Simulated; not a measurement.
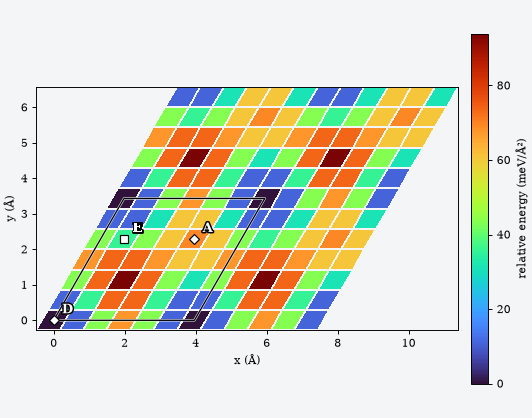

InGaP₂ (R3m, No. 160; 12 atoms in the cell). Gamma surface: rigid slide across a plane, one fault a cell; the plane is (0 0 −1) of the conventional cell, and the faces at the cut hold In and P. Places are given modulo a cell vector. The map is drawn in real space over the plane of the slide. Nothing is relaxed (rigid halves, spacing across the cut fixed). The grid has 6 × 6 points; 10 points were computed and 26 follow by symmetry. Energies are in meV/Å², from the lowest grid point. Computed with DFT LDA, scalar-relativistic, plane waves, PAW. Settings: cutoff 420 eV, k-mesh 8×8×2 in the order of the run's cell vectors, gaussian smearing 0.05 eV, no spin polarisation.

In the figure: one coloured cell a grid point, the outline of one cell of the 2 × 2 shown, lettered points.

What kind of point is each of A, D, E: minimum, saddle, maximum or slope?

Answer. A: maximum; D: minimum; E: on a slope. (In these two coordinates alone; a stationary point may lie a little off the grid point.)

Rank the lettered points by energy, lowest first.

Answer. D (0 meV/Å²), E (36 meV/Å²), A (69 meV/Å²).

PAW datasets: the set soft_1.

Timing: the run behind this (12 atoms in its input) took 17 min on 2 threads of Arm Neoverse N1. Command: `dft run input.yaml --threads 2 --pin off --max-ram 4096MiB --backend cpu --events-out ev --progress --plain --runs-dir out`. The host was shared with other jobs. The program was a development build.
